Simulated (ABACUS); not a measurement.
# Electronic-structure run, with input and output: GaP

GaP (F-43m, 2 atoms in the cell), computed with Kohn-Sham DFT of a periodic cell, rSCAN, SG15 ONCV 1.2 PBE, no spin polarisation (ABACUS 3.10.1).

The structure derives from an entry of the Crystallography Open Database. It belongs to a series of runs on one base structure; here: bands on the converged density.

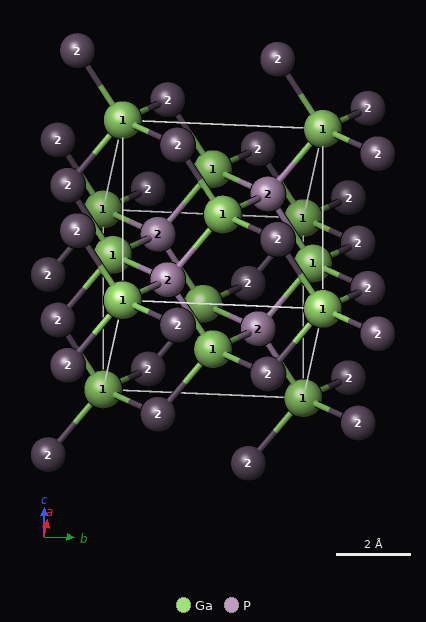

The structure as given in the input (ball-and-stick view of the cell 4 times as large as that of the calculation, set on its symmetry axes, seen at an oblique angle; neighbours outside the cell are drawn fainter; atoms are numbered from 1 in the order of the input). Near neighbours in the crystal (not all of them lie inside the picture): Ga has 4 P at 2.36 Å; P has 4 Ga at 2.36 Å.

## Input
```
INPUT_PARAMETERS
suffix              GaP
calculation         nscf
basis_type          pw
pseudo_dir          ./
symmetry            -1
dft_functional      MGGA_X_RSCAN+MGGA_C_RSCAN
ecutwfc             94.0
pseudo_rcut         10
nspin               1
nbands              19
ks_solver           dav
smearing_method     fd
smearing_sigma      0.00367493
scf_thr             1e-08
scf_nmax            100
mixing_type         broyden
mixing_beta         0.7
mixing_tau          1
init_chg            file
pw_diag_thr         1e-07
out_band            1
kpar                4
```

## File STRU
```
ATOMIC_SPECIES
Ga 69.7230 Ga_ONCV_PBE-1.2.upf
P 30.9738 P_ONCV_PBE-1.2.upf

LATTICE_CONSTANT
1.8897261246

LATTICE_VECTORS
0.0000000000 2.7252500000 2.7252500000
2.7252500000 0.0000000000 2.7252500000
2.7252500000 2.7252500000 0.0000000000

ATOMIC_POSITIONS
Direct

Ga
0.0
1
0.0000000000 0.0000000000 0.0000000000 1 1 1

P
0.0
1
0.2500000000 0.2500000000 0.2500000000 1 1 1
```

## File KPT
```
K_POINTS
12
Line
0.00000000 0.00000000 0.00000000 10 // G
0.50000000 0.00000000 0.50000000 10 // X
0.50000000 0.25000000 0.75000000 10 // W
0.37500000 0.37500000 0.75000000 10 // K
0.00000000 0.00000000 0.00000000 10 // G
0.50000000 0.50000000 0.50000000 10 // L
0.62500000 0.25000000 0.62500000 10 // U
0.50000000 0.25000000 0.75000000 10 // W
0.50000000 0.50000000 0.50000000 10 // L
0.37500000 0.37500000 0.75000000 1 // K
0.62500000 0.25000000 0.62500000 10 // U
0.50000000 0.00000000 0.50000000 1 // X
```

Hardware: 4 threads of Intel Xeon @ 2.50GHz (Skylake/Cascade Lake), 16 GiB of memory available, shared host.

Launch command:
```bash
OMP_NUM_THREADS=1 mpirun -np 4 abacus > log
```

## Output
```
ABACUS v3.10.1

               Atomic-orbital Based Ab-initio Computation at UStc

 ------------------------------------------------------------------------------------

 READING GENERAL INFORMATION
                           global_out_dir = OUT.GaP/
                           global_in_card = INPUT
                               pseudo_dir = ./
                              orbital_dir =
                                    DSIZE = 4
                                    GSIZE = 1

 READING UNITCELL INFORMATION
                                    ntype = 2
                  lattice constant (Bohr) = 1.88973
              lattice constant (Angstrom) = 1

 READING ATOM TYPE 1
                               atom label = Ga
                      L=0, number of zeta = 1
                      L=1, number of zeta = 1
                      L=2, number of zeta = 1
             number of atom for this type = 1

 READING ATOM TYPE 2
                               atom label = P
                      L=0, number of zeta = 1
                      L=1, number of zeta = 1
                      L=2, number of zeta = 1
             number of atom for this type = 1

                        TOTAL ATOM NUMBER = 2
DIRECT COORDINATES
    atom                   x                   y                   z     mag                  vx                  vy                  vz
taud_Ga1            0.0000000000        0.0000000000        0.0000000000  0.0000        0.0000000000        0.0000000000        0.0000000000
taud_P1            0.2500000000        0.2500000000        0.2500000000  0.0000        0.0000000000        0.0000000000        0.0000000000

                          Volume (Bohr^3) = 273.178
                             Volume (A^3) = 40.4807

 Lattice vectors: (Cartesian coordinate: in unit of a_0)
                   +0            +2.72525            +2.72525
             +2.72525                  +0            +2.72525
             +2.72525            +2.72525                  +0
 Reciprocal vectors: (Cartesian coordinate: in unit of 2 pi/a_0)
            -0.183469           +0.183469           +0.183469
            +0.183469           -0.183469           +0.183469
            +0.183469           +0.183469           -0.183469
 The esolver type has been set to : ksdft_pw

                PAO radial cut off (Bohr) = 10

 Read in pseudopotential file is Ga_ONCV_PBE-1.2.upf
                     pseudopotential type = NC
          exchange-correlation functional = PBE
                 nonlocal core correction = 0
                        valence electrons = 13
                                     lmax = 2
                           number of zeta = 0
                     number of projectors = 6
                           L of projector = 0
                           L of projector = 0
                           L of projector = 1
                           L of projector = 1
                           L of projector = 2
                           L of projector = 2
 XC functional updated to : MGGA_X_RSCAN+MGGA_C_RSCAN
          exchange-correlation functional = MGGA_X_RSCAN+MGGA_C_RSCAN
                PAO radial cut off (Bohr) = 10

 Read in pseudopotential file is P_ONCV_PBE-1.2.upf
                     pseudopotential type = NC
          exchange-correlation functional = PBE
                 nonlocal core correction = 0
                        valence electrons = 5
                                     lmax = 1
                           number of zeta = 0
                     number of projectors = 4
                           L of projector = 0
                           L of projector = 0
                           L of projector = 1
                           L of projector = 1
 XC functional updated to : MGGA_X_RSCAN+MGGA_C_RSCAN
          exchange-correlation functional = MGGA_X_RSCAN+MGGA_C_RSCAN
     initial pseudo atomic orbital number = 0

 SETUP THE ELECTRONS NUMBER
            electron number of element Ga = 13
      total electron number of element Ga = 13
             electron number of element P = 5
       total electron number of element P = 5
            AUTOSET number of electrons:  = 18
                           occupied bands = 9
                                   NBANDS = 19
                                   NLOCAL = 18

%%%%%%%%%%%%%%%%%%%%%%%%%%%%%%%%%%%%%%%%%%%%%%%%%%%%%%%%%%%%%%%%%%%%%%%%%%%%%%%%%%%%%%%%%%%%%%%%%%%%%%%%%%
 Warning: the number of valence electrons in pseudopotential > 3 for Ga: [Ar] 3d10 4s2 4p1
 Pseudopotentials with additional electrons can yield (more) accurate outcomes, but may be less efficient.
 If you're confident that your chosen pseudopotential is appropriate, you can safely ignore this warning.
%%%%%%%%%%%%%%%%%%%%%%%%%%%%%%%%%%%%%%%%%%%%%%%%%%%%%%%%%%%%%%%%%%%%%%%%%%%%%%%%%%%%%%%%%%%%%%%%%%%%%%%%%%

 SETUP THE PLANE WAVE BASIS
 energy cutoff for charge/potential (unit:Ry) = 376
            fft grid for charge/potential = [ 45, 45, 45 ]
                        fft grid division = [ 1, 1, 1 ]
        big fft grid for charge/potential = [ 45, 45, 45 ]
                                     nbxx = 91125
                                     nrxx = 91125

 SETUP PLANE WAVES FOR CHARGE/POTENTIAL
                    number of plane waves = 33487
                         number of sticks = 1369

 PARALLEL PW FOR CHARGE/POTENTIAL
     PROC   COLUMNS(POT)             PW
        1           1369          33487
 --------------- sum -------------------
        1           1369          33487
                            number of |g| = 338
                                  max |g| = 33.7957
                                  min |g| = 0

----------- Double Check Mixing Parameters Begin ------------
mixing_type: broyden
mixing_beta: 0.7
mixing_gg0: 1
mixing_gg0_min: 0.1
mixing_ndim: 8
----------- Double Check Mixing Parameters End ------------

 SETUP K-POINTS
                                    nspin = 1
                                   nkstot = 102
K-POINTS DIRECT COORDINATES
 KPOINTS    DIRECT_X    DIRECT_Y    DIRECT_Z  WEIGHT
       1  0.00000000  0.00000000  0.00000000  1.0000
       2  0.05000000  0.00000000  0.05000000  1.0000
       3  0.10000000  0.00000000  0.10000000  1.0000
       4  0.15000000  0.00000000  0.15000000  1.0000
       5  0.20000000  0.00000000  0.20000000  1.0000
       6  0.25000000  0.00000000  0.25000000  1.0000
       7  0.30000000  0.00000000  0.30000000  1.0000
       8  0.35000000  0.00000000  0.35000000  1.0000
       9  0.40000000  0.00000000  0.40000000  1.0000
      10  0.45000000  0.00000000  0.45000000  1.0000
      11  0.50000000  0.00000000  0.50000000  1.0000
      12  0.50000000  0.02500000  0.52500000  1.0000
      13  0.50000000  0.05000000  0.55000000  1.0000
      14  0.50000000  0.07500000  0.57500000  1.0000
      15  0.50000000  0.10000000  0.60000000  1.0000
      16  0.50000000  0.12500000  0.62500000  1.0000
      17  0.50000000  0.15000000  0.65000000  1.0000
      18  0.50000000  0.17500000  0.67500000  1.0000
      19  0.50000000  0.20000000  0.70000000  1.0000
      20  0.50000000  0.22500000  0.72500000  1.0000
      21  0.50000000  0.25000000  0.75000000  1.0000
      22  0.48750000  0.26250000  0.75000000  1.0000
      23  0.47500000  0.27500000  0.75000000  1.0000
      24  0.46250000  0.28750000  0.75000000  1.0000
      25  0.45000000  0.30000000  0.75000000  1.0000
      26  0.43750000  0.31250000  0.75000000  1.0000
      27  0.42500000  0.32500000  0.75000000  1.0000
      28  0.41250000  0.33750000  0.75000000  1.0000
      29  0.40000000  0.35000000  0.75000000  1.0000
      30  0.38750000  0.36250000  0.75000000  1.0000
[... 72 further k points ...]

           k-point number in this process = 26
       minimum distributed K point number = 25

[... K-POINTS CARTESIAN COORDINATES: 26 rows ...]

[... K-POINTS DIRECT COORDINATES: 26 rows ...]

 SETUP PLANE WAVES FOR WAVE FUNCTIONS
     energy cutoff for wavefunc (unit:Ry) = 94
              fft grid for wave functions = [ 45, 45, 45 ]
                    number of plane waves = 5065
                         number of sticks = 385

 PARALLEL PW FOR WAVE FUNCTIONS
     PROC   COLUMNS(POT)             PW
        1            385           5065
 --------------- sum -------------------
        1            385           5065

 SETUP NONLOCAL PSEUDOPOTENTIALS IN PLANE WAVE BASIS
 Ga non-local projectors:
 projector 1 L=0
 projector 2 L=0
 projector 3 L=1
 projector 4 L=1
 projector 5 L=2
 projector 6 L=2
 P non-local projectors:
 projector 1 L=0
 projector 2 L=0
 projector 3 L=1
 projector 4 L=1
      TOTAL NUMBER OF NONLOCAL PROJECTORS = 26

 Init Non-Local PseudoPotential table :
 Init Non-Local-Pseudopotential done.

                                     npwx = 4279

 -------------------------------------------
 NONSELF-CONSISTENT
 -------------------------------------------
                                 init_chg = file
 try to read charge from file
 Read in the charge density: OUT.GaP//GaP-CHARGE-DENSITY.restart
 try to read kinetic energy density from file
 Read in the kinetic energy density: OUT.GaP//GaP-TAU-DENSITY.restart

 PW ALGORITHM --------------- ION=   1  ELEC=   1--------------------------------
 k(1/102) Iter steps (avg)=12 threshold=1e-07
 k(2/102) Iter steps (avg)=12 threshold=1e-07
 k(3/102) Iter steps (avg)=12 threshold=1e-07
 k(4/102) Iter steps (avg)=13 threshold=1e-07
 k(5/102) Iter steps (avg)=13 threshold=1e-07
 k(6/102) Iter steps (avg)=14 threshold=1e-07
 k(7/102) Iter steps (avg)=16 threshold=1e-07
 k(8/102) Iter steps (avg)=16 threshold=1e-07
 k(9/102) Iter steps (avg)=17 threshold=1e-07
 k(10/102) Iter steps (avg)=19 threshold=1e-07
 k(11/102) Iter steps (avg)=16 threshold=1e-07
 k(12/102) Iter steps (avg)=17 threshold=1e-07
 k(13/102) Iter steps (avg)=18 threshold=1e-07
 k(14/102) Iter steps (avg)=18 threshold=1e-07
 k(15/102) Iter steps (avg)=20 threshold=1e-07
 k(16/102) Iter steps (avg)=17 threshold=1e-07
 k(17/102) Iter steps (avg)=19 threshold=1e-07
 k(18/102) Iter steps (avg)=21 threshold=1e-07
 k(19/102) Iter steps (avg)=19 threshold=1e-07
 k(20/102) Iter steps (avg)=21 threshold=1e-07
 k(21/102) Iter steps (avg)=22 threshold=1e-07
 k(22/102) Iter steps (avg)=20 threshold=1e-07
 k(23/102) Iter steps (avg)=20 threshold=1e-07
 k(24/102) Iter steps (avg)=19 threshold=1e-07
 k(25/102) Iter steps (avg)=18 threshold=1e-07
 k(26/102) Iter steps (avg)=18 threshold=1e-07
[... levels at 26 k points of this process ...]

 Density error is 0.00000000000
                          Error Threshold = 1.00000000000e-07
----------------------------------------------------------
     Energy           Rydberg                 eV
----------------------------------------------------------
 E_KohnSham     -143.4905829221      -1952.2895370821
 E_KS(sigma->0) -143.4905829220      -1952.2895370805
 E_Harris       -143.4905829221      -1952.2895370821
 E_band         -3.9029921902        -53.1029330361
 E_one_elec     -77.4382745111       -1053.6017766393
 E_Hartree      50.7736223101        690.8105715176
 E_xc           -20.3483068328       -276.8529175783
 E_Ewald        -96.4776238881       -1312.6454143789
 E_entropy(-TS) -0.0000000002        -0.0000000032
 E_descf        0.0000000000         0.0000000000
 E_exx          0.0000000000         0.0000000000
 E_Fermi        0.6140145913         8.3540970967
----------------------------------------------------------

 charge density convergence is achieved
 final etot is -1952.2895371 eV
 EFERMI = 8.3540970967 eV

 STATE ENERGY(eV) AND OCCUPATIONS    NSPIN == 1
 1/26 kpoint (Cartesian) = 0.0000 0.0000 0.0000 (4279 pws)
       1       -6.97994      0.0196078
       2       -6.97994      0.0196078
       3       -6.97994      0.0196078
       4       -6.87009      0.0196078
       5       -6.87009      0.0196078
       6       -5.69998      0.0196078
       7        7.43495      0.0196078
       8        7.43495      0.0196078
       9        7.43495      0.0196078
      10        9.41845    1.11587e-11
      11        11.5221    5.96423e-30
      12        11.5221    5.96423e-30
      13        11.5221    5.96423e-30
      14        16.6998    6.34389e-75
      15        17.8234    1.10523e-84
      16        17.8234    1.10523e-84
      17        20.6661        0.00000
      18        20.6661        0.00000
      19        20.6661        0.00000

 2/26 kpoint (Cartesian) = 0.0000 0.018347 0.0000 (4231 pws)
       1       -6.98727      0.0196078
       2       -6.97798      0.0196078
       3       -6.97798      0.0196078
       4       -6.87076      0.0196078
       5       -6.86942      0.0196078
       6       -5.65145      0.0196078
       7        7.03896      0.0196078
       8        7.30037      0.0196078
       9        7.30037      0.0196078
      10        9.79100    6.48163e-15
      11        11.4056    6.13287e-29
      12        11.7076    1.45890e-31
      13        11.7076    1.45890e-31
      14        16.9259    6.90202e-77
      15        17.3945    5.86980e-81
      16        17.8648    4.82439e-85
      17        20.7588        0.00000
      18        20.7588        0.00000
      19        20.9071        0.00000

 3/26 kpoint (Cartesian) = 0.0000 0.036694 0.0000 (4200 pws)
       1       -7.00656      0.0196078
       2       -6.97257      0.0196078
       3       -6.97257      0.0196078
       4       -6.87314      0.0196078
       5       -6.86754      0.0196078
       6       -5.50876      0.0196078
       7        6.25056      0.0196078
       8        6.95970      0.0196078
       9        6.95970      0.0196078
      10        10.4306    1.80432e-20
      11        11.1699    6.83577e-27
      12        12.2006    7.61780e-36
      13        12.2006    7.61779e-36
      14        16.5260    2.05165e-73
      15        17.5611    2.09533e-82
      16        17.9886    4.05733e-86
      17        21.0366        0.00000
      18        21.0366        0.00000
      19        21.3391        0.00000

 4/26 kpoint (Cartesian) = 0.0000 0.055041 0.0000 (4212 pws)
       1       -7.03210      0.0196078
       2       -6.96419      0.0196078
       3       -6.96419      0.0196078
       4       -6.87749      0.0196078
       5       -6.86469      0.0196078
       6       -5.27864      0.0196078
       7        5.36879      0.0196078
       8        6.52418      0.0196078
       9        6.52418      0.0196078
      10        10.4983    4.65633e-21
      11        11.3667    1.33393e-28
      12        12.8886    8.06187e-42
      13        12.8886    8.06187e-42
      14        15.7589    9.44106e-67
      15        18.1929    6.81215e-88
      16        18.4586        0.00000
      17        21.4982        0.00000
      18        21.4982        0.00000
      19        21.8090        0.00000

 5/26 kpoint (Cartesian) = 0.0000 0.073388 0.0000 (4208 pws)
       1       -7.05899      0.0196078
       2       -6.95345      0.0196078
       3       -6.95345      0.0196078
       4       -6.88327      0.0196078
       5       -6.86112      0.0196078
       6       -4.96857      0.0196078
       7        4.46728      0.0196078
       8        6.07322      0.0196078
       9        6.07322      0.0196078
      10        10.1483    5.11008e-18
      11        11.6365    6.05277e-31
      12        13.6907    8.69545e-49
      13        13.6907    8.69545e-49
      14        15.4454    4.98559e-64
      15        18.4743        0.00000
      16        19.5264        0.00000
      17        22.1377        0.00000
      18        22.1377        0.00000
      19        22.3630        0.00000

 6/26 kpoint (Cartesian) = 0.0000 0.091735 0.0000 (4208 pws)
       1       -7.08420      0.0196078
       2       -6.94133      0.0196078
       3       -6.94133      0.0196078
       4       -6.89010      0.0196078
       5       -6.85715      0.0196078
       6       -4.58645      0.0196078
       7        3.57078      0.0196078
       8        5.65165      0.0196078
       9        5.65165      0.0196078
      10        9.80366    5.03088e-15
      11        11.4478    2.63365e-29
      12        14.5613    2.38411e-56
      13        14.5613    2.38411e-56
      14        15.7690    7.72097e-67
      15        18.8260        0.00000
      16        20.6742        0.00000
      17        22.9328        0.00000
      18        22.9328        0.00000
      19        23.0485        0.00000

[... levels at 20 further k points ...]

 --------------------------------------------
 !FINAL_ETOT_IS -1952.289537082088 eV
 --------------------------------------------

 Output bands in file: OUT.GaP/BANDS_1.dat
```

## Standard output
```
ABACUS v3.10.1

               Atomic-orbital Based Ab-initio Computation at UStc

 dft_functional readin is: MGGA_X_RSCAN+MGGA_C_RSCAN
 dft_functional in pseudopot file is: PBE
 Please make sure this is what you need
 dft_functional readin is: MGGA_X_RSCAN+MGGA_C_RSCAN
 dft_functional in pseudopot file is: PBE
 Please make sure this is what you need

%%%%%%%%%%%%%%%%%%%%%%%%%%%%%%%%%%%%%%%%%%%%%%%%%%%%%%%%%%%%%%%%%%%%%%%%%%%%%%%%%%%%%%%%%%%%%%%%%%%%%%%%%
 Warning: the number of valence electrons in pseudopotential > 3 for Ga: [Ar] 3d10 4s2 4p1
 Pseudopotentials with additional electrons can yield (more) accurate outcomes, but may be less efficient.
 If you're confident that your chosen pseudopotential is appropriate, you can safely ignore this warning.
%%%%%%%%%%%%%%%%%%%%%%%%%%%%%%%%%%%%%%%%%%%%%%%%%%%%%%%%%%%%%%%%%%%%%%%%%%%%%%%%%%%%%%%%%%%%%%%%%%%%%%%%%

 UNIFORM GRID DIM        : 45 * 45 * 45
 UNIFORM GRID DIM(BIG)   : 45 * 45 * 45
func,idMGGA_X_RSCAN 493
func,idMGGA_C_RSCAN 494
 ---------------------------------------------------------
 ---------------------------------------------------------
 SPIN    KPOINTS         PROCESSORS  THREADS
 1       102             4           4
 ---------------------------------------------------------
 Use plane wave basis
 ---------------------------------------------------------
 ELEMENT NATOM       XC
 Ga      1
 P       1
 ---------------------------------------------------------
 Initial plane wave basis and FFT box
 ---------------------------------------------------------
 -------------------------------------------
 NONSELF-CONSISTENT :
 -------------------------------------------
 START CHARGE      : file
 ITER       ETOT/eV          EDIFF/eV         DRHO         DKIN     TIME/s
 DA1     -1.95228954e+03   0.00000000e+00   0.0000e+00   0.0000e+00  71.45
```

## Summary

```json
{"quantity": "outcome", "value": "converged"}
{"quantity": "space group (tolerance 0.01 Å)", "value": "F-43m (216)"}
{"quantity": "electrons treated", "value": "18"}
{"quantity": "Fermi energy of the self-consistent step", "value": "8.322 eV"}
{"quantity": "gap on the band path", "value": "1.81 eV"}
{"quantity": "wall time", "value": "72 s (CPU time 4.8 min)"}
{"quantity": "peak memory", "value": "0.48 GiB"}
```
